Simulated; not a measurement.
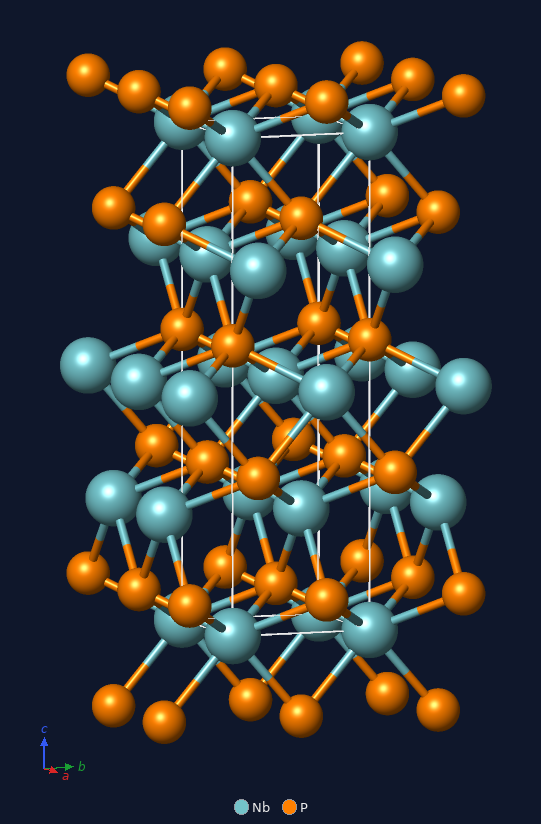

The figure gives a ball-and-stick picture of the atoms, viewed slightly off an axis. Atoms at the boundary of the conventional unit cell (the box) are drawn once for each face, edge or corner they touch. Periodic images bonded to atoms of the box are shown as well.

NbP, space group I4_1md (No. 109), a = 3.338 Å, b = 3.338 Å, c = 11.464 Å, α = 90.00°, β = 90.00°, γ = 90.00°. It goes back to a structure listed in the Materials Project. Earlier steps of the study may have refined or changed the cell and positions. It went into a calculation with the program.

This one geometry was computed with an electronic-structure code (DFT, plane waves, PAW) at four levels of theory: LDA, r2SCAN, PBE and PBE with spin-orbit coupling. It was relaxed beforehand with r2SCAN.

Question: Which level gives the highest pressure at this volume, and what does that say about its equilibrium volume?

Answer: Highest: PBE (0.5 GPa) and PBE with spin-orbit coupling (0.5 GPa), which points to the largest equilibrium volume. Lowest, with the smallest volume: LDA (-7.9 GPa). Levels within 0.5 GPa of each other can't be told apart.

Question: How does the band gap change with the level of theory?

Answer: All levels give a metal.

Question: Collect the results in a table.

Answer:
| level | cutoff (eV) | k-mesh of the run's cell | gap (eV) | pressure (GPa) |
| --- | --- | --- | --- | --- |
| LDA | 420 | 10×10×10 | metal | -7.9 |
| r2SCAN | 500 | 10×10×10 | metal | 0.0 |
| PBE | 420 | 10×10×10 | metal | 0.5 |
| PBE with spin-orbit coupling | 420 | 10×10×10 | metal | 0.5 |

Gaps are taken on the k-mesh or band path of each run.

Run times: 4 timed runs behind this (inputs of 4 atoms) took 16 to 90 s of wall time each, on 2 threads of Arm Neoverse N1. Among them: LDA single point, 16 s; PBE band structure, 21 s; r2SCAN single point, 35 s. Launch command: `dft run input.yaml --threads 2 --pin off --max-ram 2211MiB --backend cpu --events-out ev --progress --plain --runs-dir out`. The times give a sense of scale, and aren't a controlled comparison. The hosts were shared, and the program was a development build.
